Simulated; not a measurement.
## Geometry relaxation, with input and output: W

W (1 atom in the cell), computed with DFT r2SCAN, scalar-relativistic, plane waves, PAW, no spin polarisation.

The structure was made by swapping elements on the sites of another compound; it need not be a known phase. It belongs to a series of runs on one base structure; here: Nb -> W on all its sites, cell and atoms relaxed. Figures and captions count atoms from 1; the log counts them from 0 in places.

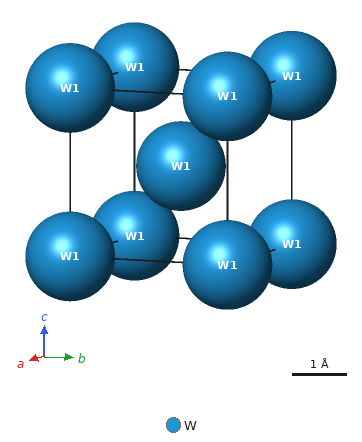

The starting structure (spheres-only view of the cell 2 times as large as that of the calculation, set on its symmetry axes, seen slightly off an axis; atoms are numbered from 1 in the order of the input).

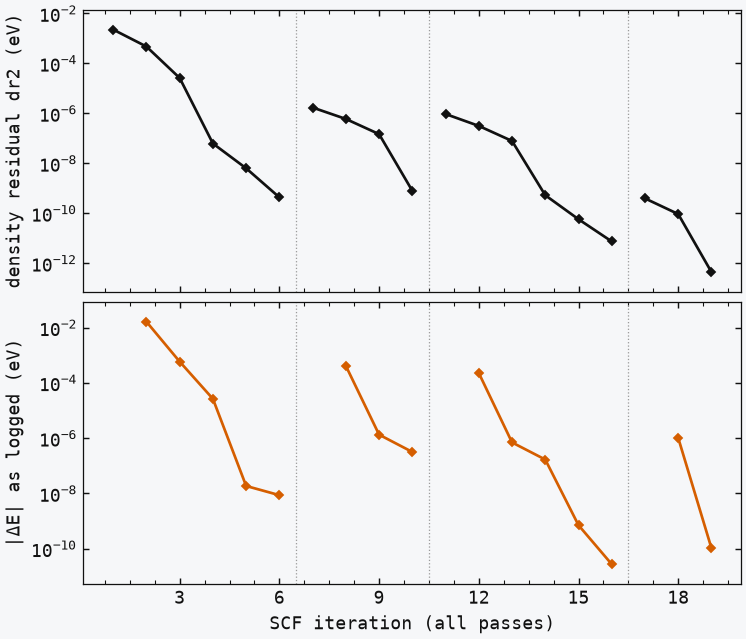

Convergence of the self-consistent field: density residual dr2 and size of the energy change against the SCF iteration. The dotted lines part the SCF passes of the relaxation: geometry steps, rejected trials and re-solves on a re-selected basis. The passes take 6, 4, 6 and 3 iterations.

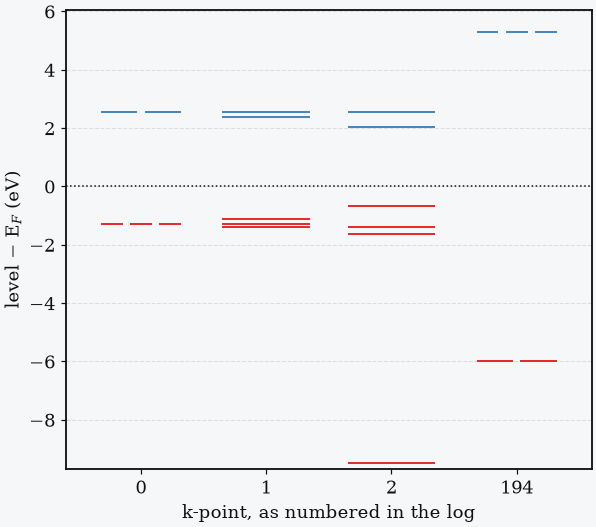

Kohn–Sham levels near the Fermi level (dotted) at the few k-points that the log prints; levels within 0.02 eV of each other stand side by side. The system is metallic on the full mesh.

The input and output of the run follow.

Input file:
```yaml
crystal:
  lattice:
    - [-1.5848221665, 1.5848221665, 1.5848221665]
    - [1.5848221665, -1.5848221665, 1.5848221665]
    - [1.5848221665, 1.5848221665, -1.5848221665]
  atoms:
    - { symbol: W, position: [0.0, 0.0, 0.0] }
basis:
  ecutwfc: 500
kpoints:
  mp_grid: { grid: [18, 18, 18] }
hamiltonian:
  xc: r2scan
scf:
  occupations: { method: gaussian, width: 0.1 }
output:
  forces: true
  stress: true
  eigenvalues: true
relax:
  adjacent_minimum: "off"
  f_tol: 0.01
  max_steps: 60
  cell: { stress_tol: 0.1 }
```

Launched with:
```bash
dft run input.yaml --threads 1 --pin off --max-ram 1331MiB --backend cpu --events-out ev --progress --plain --runs-dir out
```

Output:
```
Engine: dft, aarch64-unknown-linux-gnu
Pseudopotentials: kind: paw
Pseudopotential: W, paw, valence charge 14, recommended cutoff 500 eV (meta_gga), W.paw
Functional definition: r2SCAN
  parameter k0 = 0.174
  parameter k1 = 0.065
  parameter a1 = 4.9479
  exchange = r2scan_x(k0 = k0, k1 = k1, a1 = a1)
  correlation = r2scan_c
Crystal: 1 atoms, lattice volume = 15.922 Å³
Basis set: ecut = 500 eV, 381 PW (Γ), exchange–correlation on 96×96×96 points (64 copies of the dense FFT grid, shifted against one another)
Bands: 11, of which v1, the nominal top of the filled ones, is band 7 counted from 1 (6 counted from 0)
Symmetry: 48 space group operations
Space group: Im-3m (ITA 229), of the structure as read, at distance tolerance 2.5e-5 Å
k-points: 195 of 5832
Non-local potential: W, projectors of the file, l = 0: 3, l = 1: 2, l = 2: 2, l = 3: 1
PAW form: soft (Blöchl's): semilocal exchange-correlation on the pseudo side does not see the compensation charge
PAW frozen core: W, regenerated for the run's functional (the file was generated under x = pbe(κ = 0.804, μ = 0.2195149727645171), c = pbe(β = 0.06672455060314922))
PAW one-centre angular grid: W, 590 points (default); XC on 160 Gauss nodes
Initial density: superposition of atomic densities (neutral atoms: chi_scale 0, normalization atom), corrected by the library's trained network
Initial wavefunctions: pseudopotential atomic-orbital guess
Functional: x = r2scan, c = r2scan; τ floored in thin density (d = 2e-4 eV/Å³)
SCF iter   1: F=—  HF=-10397.277728 eV  |F-HF|=—  |Δ(HF+E_count)|=         —  Δρ=6.43e-3  dr2=2.26e-3  dr2_τ=5.19e-2  ethr=1.77e-3  ⟨swp⟩=5.0  Hψ=12583  notcnv=0
preconditioner: auto → none  [metal: Δε(μ)=0.008 eV  Ē_g=9.485 eV  σ=0.100 eV  W_gap=0.04  n_scr=0 (ndim 8)  ℏωp=22.8 eV  f_vac=0.000  D(μ)=0.69/eV (n_scr^D=12)]
SCF iter   2: F=—  HF=-10397.294109 eV  |F-HF|=—  |Δ(HF+E_count)|=   1.64e-2  Δρ=3.66e-3  dr2=4.72e-4  dr2_τ=1.15e-4  ethr=1.61e-5  ⟨swp⟩=2.7  Hψ=5051  notcnv=0
SCF iter   3: F=—  HF=-10397.294698 eV  |F-HF|=—  |Δ(HF+E_count)|=   5.89e-4  Δρ=8.44e-4  dr2=2.60e-5  dr2_τ=1.40e-5  ethr=3.37e-6  ⟨swp⟩=2.4  Hψ=3083  notcnv=0
SCF iter   4: F=—  HF=-10397.294724 eV  |F-HF|=—  |Δ(HF+E_count)|=   2.65e-5  Δρ=3.51e-5  dr2=6.20e-8  dr2_τ=7.77e-8  ethr=1.86e-7  ⟨swp⟩=2.7  Hψ=3270  notcnv=0
iter 5 did not close the SCF: its close was put off for the readings that it lacked (scf_convergence_deferred on its scf_iter line)
SCF iter   5: F=-10397.294724 eV  HF=-10397.294724 eV  |F-HF|=7.43e-9  |Δ(HF+E_count)|=   1.86e-8  Δρ=1.17e-5  dr2=6.30e-9  dr2_τ=3.97e-9  ethr=4.43e-10  ⟨swp⟩=2.0  Hψ=3499  notcnv=0
SCF iter   6: F=-10397.294724 eV  HF=-10397.294724 eV  |F-HF|=3.51e-10  |Δ(HF+E_count)|=   8.64e-9  Δρ=2.96e-6  dr2=4.32e-10  dr2_τ=1.55e-10  ethr=4.50e-11  ⟨swp⟩=2.1  Hψ=7159  notcnv=0
SCF 1 converged in 6 iterations: F = -10397.294724 eV  dr2 = 4.32e-10
  greatest PAW one-centre occupation: 0.999 electrons in one spin orbital (limit 2), on the W atom at site 0 (counted from 0), in its partial waves of l = 0
relax step   1: F+E_penalty+E_count = -10397.29472415 eV  Δ(F+E_penalty+E_count) = +0.000e0 eV  max|allowed force component| = 0.000e0 eV/Å  Δτ_max = 0.0000 Å  P = -0.380 GPa  Ω = 15.922 Å³  (6 SCF iters, dr2 threshold 1.00e-7 eV, accepted)
Crystal: 1 atoms, lattice volume = 15.849 Å³
Initial density: handed on by an earlier stage of this run
Initial wavefunctions: those handed on with the density
iter 1 solved again at ethr=2.83e-8 eV; its pass at ethr=3.10e-3 eV (dr2=3.96e-6 eV) is discarded
SCF iter   1: F=—  HF=-10397.294188 eV  |F-HF|=—  |Δ(HF+E_count)|=         —  Δρ=1.58e-4  dr2=1.71e-6  dr2_τ=4.22e-4  ethr=2.83e-8  ⟨swp⟩=2.3  Hψ=14815  notcnv=0
preconditioner: auto → none  [metal: Δε(μ)=0.022 eV  Ē_g=9.539 eV  σ=0.100 eV  W_gap=0.12  n_scr=0 (ndim 8)  ℏωp=22.8 eV  f_vac=0.000  D(μ)=0.70/eV (n_scr^D=12)]
SCF iter   2: F=—  HF=-10397.294602 eV  |F-HF|=—  |Δ(HF+E_count)|=   4.14e-4  Δρ=1.16e-4  dr2=5.96e-7  dr2_τ=2.50e-7  ethr=1.22e-8  ⟨swp⟩=3.0  Hψ=3935  notcnv=0
SCF iter   3: F=—  HF=-10397.294603 eV  |F-HF|=—  |Δ(HF+E_count)|=   1.34e-6  Δρ=5.80e-5  dr2=1.47e-7  dr2_τ=5.27e-8  ethr=4.26e-9  ⟨swp⟩=3.0  Hψ=3634  notcnv=0
SCF iter   4: F=-10397.294604 eV  HF=-10397.294604 eV  |F-HF|=8.77e-10  |Δ(HF+E_count)|=   3.16e-7  Δρ=3.78e-6  dr2=7.89e-10  dr2_τ=6.46e-10  ethr=7.14e-10  ⟨swp⟩=6.4  Hψ=10443  notcnv=0
SCF 2 converged in 4 iterations: F = -10397.294604 eV  dr2 = 7.89e-10
relax step   2: F+E_penalty+E_count = -10397.29460360 eV  Δ(F+E_penalty+E_count) = +1.205e-4 eV  max|allowed force component| = 0.000e0 eV/Å  Δτ_max = 0.0000 Å  P = +1.089 GPa  Ω = 15.849 Å³  energy of the carried Pulay correction = +3.885e-5 eV  (4 SCF iters, dr2 threshold 1.00e-7 eV, rejected (line search))
Crystal: 1 atoms, lattice volume = 15.903 Å³
iter 1 solved again at ethr=1.61e-8 eV; its pass at ethr=3.10e-3 eV (dr2=2.25e-6 eV) is discarded
SCF iter   1: F=—  HF=-10397.294528 eV  |F-HF|=—  |Δ(HF+E_count)|=         —  Δρ=1.17e-4  dr2=9.41e-7  dr2_τ=2.32e-4  ethr=1.61e-8  ⟨swp⟩=2.3  Hψ=14780  notcnv=0
preconditioner: auto → none  [metal: Δε(μ)=0.030 eV  Ē_g=9.503 eV  σ=0.100 eV  W_gap=0.17  n_scr=0 (ndim 8)  ℏωp=22.8 eV  f_vac=0.000  D(μ)=0.71/eV (n_scr^D=12)]
SCF iter   2: F=—  HF=-10397.294756 eV  |F-HF|=—  |Δ(HF+E_count)|=   2.28e-4  Δρ=8.39e-5  dr2=3.14e-7  dr2_τ=1.33e-7  ethr=6.72e-9  ⟨swp⟩=3.0  Hψ=3922  notcnv=0
SCF iter   3: F=—  HF=-10397.294757 eV  |F-HF|=—  |Δ(HF+E_count)|=   7.01e-7  Δρ=4.22e-5  dr2=7.82e-8  dr2_τ=2.79e-8  ethr=2.24e-9  ⟨swp⟩=3.0  Hψ=3633  notcnv=0
SCF iter   4: F=—  HF=-10397.294757 eV  |F-HF|=—  |Δ(HF+E_count)|=   1.68e-7  Δρ=3.11e-6  dr2=5.26e-10  dr2_τ=4.77e-10  ethr=5.58e-10  ⟨swp⟩=2.0  Hψ=3483  notcnv=0
SCF iter   5: F=—  HF=-10397.294757 eV  |F-HF|=—  |Δ(HF+E_count)|=  7.06e-10  Δρ=8.64e-7  dr2=5.75e-11  dr2_τ=4.37e-12  ethr=3.75e-12  ⟨swp⟩=3.0  Hψ=3521  notcnv=0
SCF iter   6: F=-10397.294757 eV  HF=-10397.294757 eV  |F-HF|=1.27e-11  |Δ(HF+E_count)|=  2.73e-11  Δρ=3.35e-7  dr2=7.42e-12  dr2_τ=2.07e-12  ethr=1.00e-12  ⟨swp⟩=4.3  Hψ=6431  notcnv=0
SCF 3 converged in 6 iterations: F = -10397.294757 eV  dr2 = 7.42e-12
relax step   3: F+E_penalty+E_count = -10397.29475681 eV  Δ(F+E_penalty+E_count) = -3.267e-5 eV  max|allowed force component| = 0.000e0 eV/Å  Δτ_max = 0.0000 Å  P = -0.002 GPa  Ω = 15.903 Å³  energy of the carried Pulay correction = +1.008e-5 eV  (6 SCF iters, accepted)
Initial wavefunctions: pseudopotential atomic-orbital guess (no wavefunctions were taken with the density)
iter 1 solved again at ethr=1.62e-8 eV; its pass at ethr=3.10e-3 eV (dr2=2.27e-6 eV) is discarded
SCF iter   1: F=—  HF=-10397.294743 eV  |F-HF|=—  |Δ(HF+E_count)|=         —  Δρ=4.76e-6  dr2=3.93e-10  dr2_τ=4.91e-9  ethr=1.62e-8  ⟨swp⟩=3.3  Hψ=18392  notcnv=0
preconditioner: auto → none  [metal: Δε(μ)=0.030 eV  Ē_g=9.504 eV  σ=0.100 eV  W_gap=0.17  n_scr=0 (ndim 8)  ℏωp=22.8 eV  f_vac=0.000  D(μ)=0.71/eV (n_scr^D=12)]
SCF iter   2: F=—  HF=-10397.294744 eV  |F-HF|=—  |Δ(HF+E_count)|=   1.02e-6  Δρ=2.35e-6  dr2=9.27e-11  dr2_τ=1.32e-10  ethr=2.81e-12  ⟨swp⟩=3.0  Hψ=4003  notcnv=0
SCF iter   3: F=-10397.294744 eV  HF=-10397.294744 eV  |F-HF|=1.09e-11  |Δ(HF+E_count)|=  1.04e-10  Δρ=1.00e-7  dr2=4.40e-13  dr2_τ=3.58e-12  ethr=1.00e-12  ⟨swp⟩=5.6  Hψ=8850  notcnv=0
SCF 4 converged in 3 iterations: F = -10397.294744 eV  dr2 = 4.40e-13
relax step   4: F+E_penalty+E_count = -10397.29474444 eV  Δ(F+E_penalty+E_count) = +1.238e-5 eV  max|allowed force component| = 0.000e0 eV/Å  Δτ_max = 0.0000 Å  P = -0.003 GPa  Ω = 15.903 Å³  stress off target by 2.78e-3 GPa  SCF on the basis re-selected at this cell (its energy is not comparable with the rows above)  (3 SCF iters)
basis re-selected at this cell: Δ(F+E_penalty+E_count) = +1.238e-5 eV, ΔP = -0.000 GPa vs the last step (what re-selecting the basis moved, of the pressure what is left beyond the Pulay correction that the steps carried, after the strain that the cell walked since its last selection, with what the two solves' SCF thresholds leave and, on support functions, any second-order correction that the steps lacked; it is no measure of the basis error at this ecutwfc). This SCF's stress stands 2.78e-3 GPa from its target on what of the cell is left free (relax.cell.stress_tol is 1.00e-1 GPa) and its largest allowed force component is 0.00e0 eV/Å (relax.f_tol is 1.00e-2 eV/Å): within both
SCF converged after 3 iterations
Free energy (F): -10397.294744 eV
Harris-Foulkes:  -10397.294744 eV  (|F-HF|=1.09e-11)
Internal energy: -10397.291209 eV  (E = F + TS)
E sigma→0 (E₀):  -10397.292977 eV
Entropy (-TS):   -0.003536 eV (-3.536 meV/atom)
Fermi energy:    22.379285 eV
--- Per-component energies (eV) ---
  E_band       = -97.012955
  E_kinetic    = 450.790904
  E_local      = -601.648449  (includes V_loc(G=0)·N_el)
  E_nonlocal   = 1.004037
  E_hartree    = 216.306650
  E_xc         = -249.146300
  E_vxc        = -260.028954  (∫ρ·V_xc dr)
  E_paw        = -8593.136492  (= ΣΔE_a)
  E_vpaw       = -133.156164  (= ΣTr[D̂ρ^β])
  E_aug_tail   = -0.000056  (compensation charges beyond the density's cutoff)
  E_vtau       = 13.412443  (kinetic-family band-sum trace: ∫τ·v_τ [+ j·A + Jᵃ·Aᵃ] dr)
  E_ewald      = -1620.873553
  E_core_change = -0.587949  (= ΣΔE_core)
  E_smearing   = -0.003536  (= −TS)
  E_closure    = 0.000000  (closes the sum)
  Σ components = -10397.294744   (vs F -10397.294744, Δ=0.00e0)
--- Forces (eV/Å), atoms counted from 1 ---
  atom   1  W      0.00000000    -0.00000000    -0.00000000
  max |Σ_I F_I| component: 1.64e-32 eV/Å
--- Stress (GPa, compression-positive) ---
       -0.002784       0.000000       0.000000
        0.000000      -0.002784       0.000000
       -0.000000       0.000000      -0.002784
  P = ⅓ Tr σ = -0.0028 GPa (-0.028 kbar)
--- Band table (eV; the first three rows and the last of 195) ---
  k-point 0: bands = ["-53.6449", "-16.5562", "-16.5562", "-16.5562", "12.2873", "21.1006", "21.1006", "21.1006", "24.9278", "24.9278", "37.5357"]
  k-point 1: bands = ["-53.6405", "-16.6007", "-16.5700", "-16.5564", "12.4436", "21.0049", "21.0789", "21.2505", "24.7706", "24.9276", "37.6681"]
  k-point 2: bands = ["-53.6279", "-16.7274", "-16.6094", "-16.5570", "12.8950", "20.7404", "20.9872", "21.6953", "24.4308", "24.9352", "37.9986"]
  k-point 194: bands = ["-53.3897", "-17.5059", "-17.5059", "-17.5059", "16.3955", "16.3955", "27.6893", "27.6893", "27.6893", "30.9221", "30.9221"]
--- Relaxed structure (3 steps of the walk, 2 accepted, 1 SCFs on fresh bases) ---
  F+E_penalty+E_count = -10397.29474444 eV   max|allowed force component| = 0.000e0 eV/Å   (the final SCF, on the basis selected at the relaxed cell)
  cell:  # Å, volume = 15.9033 Å³
    - [-1.5841950763964614, 1.5841950763964614, 1.5841950763964614]
    - [1.5841950763964614, -1.5841950763964614, 1.5841950763964614]
    - [1.5841950763964614, 1.5841950763964614, -1.5841950763964614]
  atoms:
    - { symbol: W, position: [0.0, 0.0, 0.0] }
```

Trajectory as extended XYZ (Å, eV, eV/Å), 4 frames, from step=1 to step=4:
```
1
Lattice="-1.5848 1.5848 1.5848 1.5848 -1.5848 1.5848 1.5848 1.5848 -1.5848" Properties=species:S:1:pos:R:3:forces:R:3 step=1 energy=-10397.29472 pressure_GPa=-0.38
W     0.0000    0.0000    0.0000    0.0000   0.0000   0.0000
1
Lattice="-1.5824 1.5824 1.5824 1.5824 -1.5824 1.5824 1.5824 1.5824 -1.5824" Properties=species:S:1:pos:R:3:forces:R:3 step=2 energy=-10397.29460 pressure_GPa=1.09 accepted=F
W     0.0000    0.0000    0.0000    0.0000   0.0000   0.0000
1
Lattice="-1.5842 1.5842 1.5842 1.5842 -1.5842 1.5842 1.5842 1.5842 -1.5842" Properties=species:S:1:pos:R:3:forces:R:3 step=3 energy=-10397.29476 pressure_GPa=-0.00
W     0.0000    0.0000    0.0000    0.0000   0.0000   0.0000
1
Lattice="-1.5842 1.5842 1.5842 1.5842 -1.5842 1.5842 1.5842 1.5842 -1.5842" Properties=species:S:1:pos:R:3:forces:R:3 step=4 energy=-10397.29474 pressure_GPa=-0.00
W     0.0000    0.0000    0.0000    0.0000   0.0000   0.0000
```

Results in brief:

| quantity | value |
| --- | --- |
| outcome | converged |
| space group (tolerance 0.01 Å) | Im-3m (229) |
| electrons treated | 14 |
| free energy | −10397.2947 eV |
| Fermi energy | 22.379 eV |
| gap on the k-point mesh | none (metallic) |
| pressure | 0.00 GPa |
| final volume | 15.90 Å³ |
| largest force (length of the vector) at the end | under 0.001 eV/Å |
| final cell | a = 2.744 Å, b = 2.744 Å, c = 2.744 Å, α = 109.47°, β = 109.47°, γ = 109.47° |
| hardware | 1 thread of an Arm (aarch64) CPU, shared host |
| wall time | 35 s |
| peak memory | 0.43 GiB |

Spin–orbit coupling is left out, which matters for W.
